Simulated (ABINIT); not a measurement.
Run report: AgI, oneshot calculation (part 1 of 3)

The run: oneshot calculation of AgI (F-43m, 2 atoms in the cell). Method and program: Kohn-Sham DFT of a periodic cell, PBE, PseudoDojo NC SR PBE v0.4.1 standard, no spin polarisation (ABINIT 10.8.3).

The structure derives from an entry of the Crystallography Open Database.

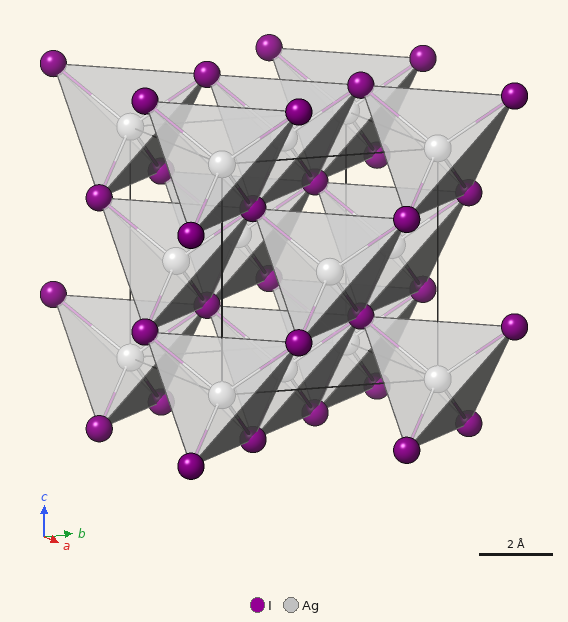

*The structure as given in the input (polyhedral view of the cell 4 times as large as that of the calculation, set on its symmetry axes, seen slightly off an axis; polyhedra are completed across the faces of the cell).*

Input:
```
# Datasets
ndtset 3

# Pseudopotentials
pp_dirpath "./"
pseudos "I.upf, Ag.upf"

# Structure
acell 4.5771021946 4.5771021946 4.5771021946 Angstrom
rprim
     0.0000000000     0.7071067812     0.7071067812
     0.7071067812     0.0000000000     0.7071067812
     0.7071067812     0.7071067812     0.0000000000
ntypat 2
znucl 53 47
natom 2
typat 1 2
xred
            3/4            3/4            3/4
            0.0            0.0            0.0

# Plane-wave basis
ecut 41.0

# k points
kptopt 1
ngkpt 4 4 4
nshiftk 1
shiftk 0.0 0.0 0.0
istwfk *1

# Exchange and correlation
ixc 11

# Bands and occupations
occopt 1

# SCF cycle
nstep 80
diemac 6.0

# Output
iomode 3
prteig 0
prtebands 0

# Dataset 1: ground state
nband1 13
tolvrs1 1.0e-12
prtden1 1
prtwf1 0

# Dataset 2: empty bands at fixed density
iscf2 -2
getden2 1
nband2 25
nbdbuf2 4
tolwfr2 1.0e-12
nstep2 120
prtden2 0

# Dataset 3: self-energy
optdriver3 4
getwfk3 2
nband3 21
ecutsigx3 41.0
ecutwfn3 41.0
symsigma3 1
gwcalctyp3 15
ixc_sigma3 41
getden3 1
fftgw3 01
gw_qprange3 -17
```

Launched with:
```bash
abinit run.abi > log 2>&1
```

Log:
```
.Version 10.8.3 of ABINIT
 DATASET    1 : space group F-4 3 m (#216); Bravais cF (face-center cubic)
================================================================================
 Values of the parameters that define the memory need for DATASET  1.
     intxc =       0    ionmov =       0      iscf =       7    lmnmax =       6
     lnmax =       6     mgfft =      50  mpssoang =       3    mqgrid =    3001
     natom =       2  nloc_mem =       1    nspden =       1   nspinor =       1
    nsppol =       1      nsym =      24    n1xccc =    2501    ntypat =       2
    occopt =       1   xclevel =       2
       mpw =        5769          nfft =      125000          nkpt =           8
================================================================================
================================================================================

 DATASET    2 : space group F-4 3 m (#216); Bravais cF (face-center cubic)
================================================================================
 Values of the parameters that define the memory need for DATASET  2.
     intxc =       0    ionmov =       0      iscf =      -2    lmnmax =       6
     lnmax =       6     mgfft =      50  mpssoang =       3    mqgrid =    3001
     natom =       2  nloc_mem =       1    nspden =       1   nspinor =       1
    nsppol =       1      nsym =      24    n1xccc =    2501    ntypat =       2
    occopt =       1   xclevel =       2
       mpw =        5769          nfft =      125000          nkpt =           8
================================================================================
================================================================================

 DATASET    3 : space group F-4 3 m (#216); Bravais cF (face-center cubic)
================================================================================
 Values of the parameters that define the memory need for DATASET  3.
     intxc =       0    ionmov =       0      iscf =       7    lmnmax =       6
     lnmax =       6     mgfft =      50  mpssoang =       3    mqgrid =    3001
     natom =       2  nloc_mem =       1    nspden =       1   nspinor =       1
    nsppol =       1      nsym =      24    n1xccc =    2501    ntypat =       2
    occopt =       1   xclevel =       2
       mpw =        5769          nfft =      125000          nkpt =           8
================================================================================
================================================================================

--------------------------------------------------------------------------------
------------- Echo of variables that govern the present computation ------------
--------------------------------------------------------------------------------
 -outvars: echo values of preprocessed input variables --------
            acell      8.6494695981E+00  8.6494695981E+00  8.6494695981E+00 Bohr
              amu      1.26904470E+02  1.07868200E+02
           diemac      6.00000000E+00
             ecut      4.10000000E+01 Hartree
         ecutsigx1     0.00000000E+00 Hartree
         ecutsigx2     0.00000000E+00 Hartree
         ecutsigx3     4.10000000E+01 Hartree
          ecutwfn1     0.00000000E+00 Hartree
          ecutwfn2     0.00000000E+00 Hartree
          ecutwfn3     4.10000000E+01 Hartree
            fftgw1         21
            fftgw2         21
            fftgw3          1
           getden1          0
           getden2          1
           getden3          1
           getwfk1          0
           getwfk2          0
           getwfk3          2
        gwcalctyp1          0
        gwcalctyp2          0
        gwcalctyp3         15
       gw_qprange1          0
       gw_qprange2          0
       gw_qprange3        -17
             iscf1          7
             iscf2         -2
             iscf3          7
              ixc          11
        ixc_sigma1          1
        ixc_sigma2          1
        ixc_sigma3         41
           jdtset        1    2    3
                       outvar_i_n : Printing only first  50 k-points.
         kptrlatt        4    0    0      0    4    0      0    0    4
          kptrlen      3.45978784E+01
            natom           2
            nband1         13
            nband2         25
            nband3         21
          nbandhf          13
           nbdbuf1          0
           nbdbuf2          4
           nbdbuf3          0
           ndtset           3
            ngfft          50      50      50
             nkpt           8
           nkpthf          64
          npwsigx1          0
          npwsigx2          0
          npwsigx3       5769
            nstep1         80
            nstep2        120
            nstep3         80
             nsym          24
           ntypat           2
        optdriver1          0
        optdriver2          0
        optdriver3          4
           prtden1          1
           prtden2          0
           prtden3          1
        prtebands           0
           prteig           0
            prtwf1          0
            prtwf2          1
            prtwf3          1
            rprim      0.0000000000E+00  7.0710678120E-01  7.0710678120E-01
                       7.0710678120E-01  0.0000000000E+00  7.0710678120E-01
                       7.0710678120E-01  7.0710678120E-01  0.0000000000E+00
          spgroup         216
           tolvrs1     1.00000000E-12
           tolvrs2     0.00000000E+00
           tolvrs3     0.00000000E+00
           tolwfr1     0.00000000E+00
           tolwfr2     1.00000000E-12
           tolwfr3     0.00000000E+00
            typat      1  2
          usefock1          0
          usefock2          0
          usefock3          1
           xangst      4.8547500001E+00  4.8547500001E+00  4.8547500001E+00
                       0.0000000000E+00  0.0000000000E+00  0.0000000000E+00
            xcart      9.1741479099E+00  9.1741479099E+00  9.1741479099E+00
                       0.0000000000E+00  0.0000000000E+00  0.0000000000E+00
             xred      7.5000000000E-01  7.5000000000E-01  7.5000000000E-01
                       0.0000000000E+00  0.0000000000E+00  0.0000000000E+00
            znucl       53.00000   47.00000

================================================================================

 chkinp: Checking input parameters for consistency, jdtset=   1.

 chkinp: Checking input parameters for consistency, jdtset=   2.

 chkinp: Checking input parameters for consistency, jdtset=   3.

================================================================================
== DATASET  1 ==================================================================

--- !DatasetInfo
iteration_state: {dtset: 1, }
dimensions: {natom: 2, nkpt: 8, mband: 13, nsppol: 1, nspinor: 1, nspden: 1, mpw: 5769, }
cutoff_energies: {ecut:  41.0, pawecutdg:  -1.0, }
electrons: {nelect:   2.60000000E+01, charge:   0.00000000E+00, occopt:   1.00000000E+00, tsmear:   1.00000000E-02, }
meta: {optdriver: 0, ionmov: 0, optcell: 0, iscf: 7, paral_kgb: 0, }
...

 Exchange-correlation functional for the present dataset will be:
  GGA: Perdew-Burke-Ernzerhof functional - ixc=11
  J.P.Perdew, K.Burke, M.Ernzerhof, PRL 77, 3865 (1996)

 Real(R)+Recip(G) space primitive vectors, cartesian coordinates (Bohr,Bohr^-1):
 R(1)=  0.0000000  6.1160986  6.1160986  G(1)= -0.0817515  0.0817515  0.0817515
 R(2)=  6.1160986  0.0000000  6.1160986  G(2)=  0.0817515 -0.0817515  0.0817515
 R(3)=  6.1160986  6.1160986  0.0000000  G(3)=  0.0817515  0.0817515 -0.0817515
 Unit cell volume ucvol=  4.5756567E+02 bohr^3
 Angles (23,13,12)=  6.00000000E+01  6.00000000E+01  6.00000000E+01 degrees

 getcut: wavevector=  0.0000  0.0000  0.0000  ngfft=  50  50  50
         ecut(hartree)=     41.000   => boxcut(ratio)=   2.00631

--- Pseudopotential description ------------------------------------------------
- pspini: atom type   1  psp file is ./I.upf
  53.00000   7.00000  171031                  znucl, zion, pspdat
12 -101130 2 -1 1196                          pspcod,pspxc,lmax,lloc,mmax
     nproj     2     2     2

- pspini: atom type   2  psp file is ./Ag.upf
  47.00000  19.00000  171031                  znucl, zion, pspdat
12 -101130 2 -1 1538                          pspcod,pspxc,lmax,lloc,mmax
     nproj     2     2     2

   1.21493461E+03                                ecore*ucvol(ha*bohr**3)
--------------------------------------------------------------------------------

================================================================================

--- !BeginCycle
iteration_state: {dtset: 1, }
solver: {iscf: 7, nstep: 80, nline: 4, wfoptalg: 0, }
tolerances: {tolvrs: 1.00E-12, }
...

     iter   Etot(hartree)      deltaE(h)  residm     vres2
 ETOT  1  -164.94652872079    -1.649E+02 1.094E-01 1.068E+04
 ETOT  2  -165.36143911300    -4.149E-01 9.498E-02 2.239E+04
 ETOT  3  -167.61617403685    -2.255E+00 1.346E-02 3.360E+03
 ETOT  4  -167.82713774042    -2.110E-01 1.487E-03 1.336E+03
 ETOT  5  -167.92647781527    -9.934E-02 8.560E-04 4.362E+02
 ETOT  6  -167.95395698484    -2.748E-02 2.243E-04 1.786E+02
 ETOT  7  -167.97245132030    -1.849E-02 3.183E-04 1.419E+01
 ETOT  8  -167.97394882973    -1.498E-03 2.937E-05 1.035E+00
 ETOT  9  -167.97403519021    -8.636E-05 1.972E-06 3.247E-01
 ETOT 10  -167.97407298956    -3.780E-05 1.440E-06 2.159E-03
 ETOT 11  -167.97407336683    -3.773E-07 1.733E-08 7.501E-05
 ETOT 12  -167.97407337611    -9.284E-09 1.826E-09 3.092E-05
 ETOT 13  -167.97407338015    -4.037E-09 7.202E-10 4.339E-07
 ETOT 14  -167.97407338024    -9.240E-11 9.680E-11 2.473E-08
 ETOT 15  -167.97407338026    -1.484E-11 3.416E-11 5.504E-10
 ETOT 16  -167.97407338026    -8.185E-12 6.525E-12 1.173E-11
 ETOT 17  -167.97407338026     7.219E-12 2.355E-12 3.512E-12
 ETOT 18  -167.97407338025     9.521E-12 2.256E-13 1.540E-13

 At SCF step   18       vres2   =  1.54E-13 < tolvrs=  1.00E-12 =>converged.

 Cartesian components of stress tensor (hartree/bohr^3)
  sigma(1 1)= -8.19813375E-05  sigma(3 2)=  0.00000000E+00
  sigma(2 2)= -8.19813375E-05  sigma(3 1)=  0.00000000E+00
  sigma(3 3)= -8.19813375E-05  sigma(2 1)=  0.00000000E+00

--- !ResultsGS
iteration_state: {dtset: 1, }
comment   : Summary of ground state results
lattice_vectors:
- [  0.0000000,   6.1160986,   6.1160986, ]
- [  6.1160986,   0.0000000,   6.1160986, ]
- [  6.1160986,   6.1160986,   0.0000000, ]
lattice_lengths: [   8.64947,    8.64947,    8.64947, ]
lattice_angles: [ 60.000,  60.000,  60.000, ] # degrees, (23, 13, 12)
lattice_volume:   4.5756567E+02
convergence: {deltae:  9.521E-12, res2:  1.540E-13, residm:  2.256E-13, diffor: null, }
etotal    :  -1.67974073E+02
entropy   :   0.00000000E+00
fermie    :   1.10510559E-01
cartesian_stress_tensor: # hartree/bohr^3
- [ -8.19813375E-05,   0.00000000E+00,   0.00000000E+00, ]
- [  0.00000000E+00,  -8.19813375E-05,   0.00000000E+00, ]
- [  0.00000000E+00,   0.00000000E+00,  -8.19813375E-05, ]
pressure_GPa:   2.4120E+00
xred      :
- [  7.5000E-01,   7.5000E-01,   7.5000E-01,  I]
- [  0.0000E+00,   0.0000E+00,   0.0000E+00, Ag]
cartesian_forces: # hartree/bohr
- [ -2.20127682E-29,  -2.20127682E-29,   6.60383047E-29, ]
- [  2.20127682E-29,   2.20127682E-29,  -6.60383047E-29, ]
force_length_stats: {min:   7.30080928E-29, max:   7.30080928E-29, mean:   7.30080928E-29, }
...

 Integrated electronic density in atomic spheres:
 ------------------------------------------------
 Atom  Sphere_radius  Integrated_density
    1        2.00000          2.85208518
    2        2.00000         16.39624987
================================================================================

 ----iterations are completed or convergence reached----

 Mean square residual over all n,k,spin=   46.554E-16; max=  22.565E-14
 reduced coordinates (array xred) for    2 atoms
       0.750000000000      0.750000000000      0.750000000000
       0.000000000000      0.000000000000      0.000000000000
 rms dE/dt=  3.8080E-28; max dE/dt=  5.3853E-28; dE/dt below (all hartree)
    1       0.000000000000      0.000000000000      0.000000000000
    2       0.000000000000      0.000000000000     -0.000000000000

 cartesian coordinates (angstrom) at end:
    1      4.85475000007059     4.85475000007059     4.85475000007059
    2      0.00000000000000     0.00000000000000     0.00000000000000

 cartesian forces (hartree/bohr) at end:
    1     -0.00000000000000    -0.00000000000000     0.00000000000000
    2      0.00000000000000     0.00000000000000    -0.00000000000000
 frms,max,avg= 4.2151242E-29 6.6038305E-29   0.000E+00  0.000E+00  0.000E+00 h/b

 cartesian forces (eV/Angstrom) at end:
    1     -0.00000000000000    -0.00000000000000     0.00000000000000
    2      0.00000000000000     0.00000000000000    -0.00000000000000
 frms,max,avg= 2.1675040E-27 3.3958262E-27   0.000E+00  0.000E+00  0.000E+00 e/A
 length scales=  8.649469598085  8.649469598085  8.649469598085 bohr
              =  4.577102194600  4.577102194600  4.577102194600 angstroms
 Fermi (or HOMO) energy (hartree) =   0.11051   Average Vxc (hartree)=  -0.31671
 Eigenvalues (hartree) for nkpt=   8  k points:
 kpt#   1, nband= 13, wtk=  0.01563, kpt=  0.0000  0.0000  0.0000 (reduced coord)
  -3.22008   -1.87914   -1.87914   -1.87914   -0.36244   -0.04671   -0.04671   -0.04671
  -0.00381   -0.00381    0.11051    0.11051    0.11051
 prteigrs : prtvol=0 or 1, do not print more k-points.

--- !EnergyTerms
iteration_state     : {dtset: 1, }
comment             : Components of total free energy in Hartree
kinetic             :  5.63692832658626E+01
hartree             :  6.21600986082862E+01
xc                  : -2.71641117078417E+01
Ewald energy        : -8.55573361815571E+01
psp_core            :  2.65521365438833E+00
local_psp           : -1.76401214098417E+02
non_local_psp       : -3.60069209678392E-02
total_energy        : -1.67974073380247E+02
total_energy_eV     : -4.57080739006065E+03
band_energy         : -1.83639165977382E+01
...

 Cartesian components of stress tensor (hartree/bohr^3)
  sigma(1 1)= -8.19813375E-05  sigma(3 2)=  0.00000000E+00
  sigma(2 2)= -8.19813375E-05  sigma(3 1)=  0.00000000E+00
  sigma(3 3)= -8.19813375E-05  sigma(2 1)=  0.00000000E+00

-Cartesian components of stress tensor (GPa)         [Pressure=  2.4120E+00 GPa]
- sigma(1 1)= -2.41197422E+00  sigma(3 2)=  0.00000000E+00
- sigma(2 2)= -2.41197422E+00  sigma(3 1)=  0.00000000E+00
- sigma(3 3)= -2.41197422E+00  sigma(2 1)=  0.00000000E+00
```

Cost: the ABINIT run behind this (2 atoms in its input) took 2.2 min on one thread of Arm Neoverse V1. The host was shared, so the time is rough.
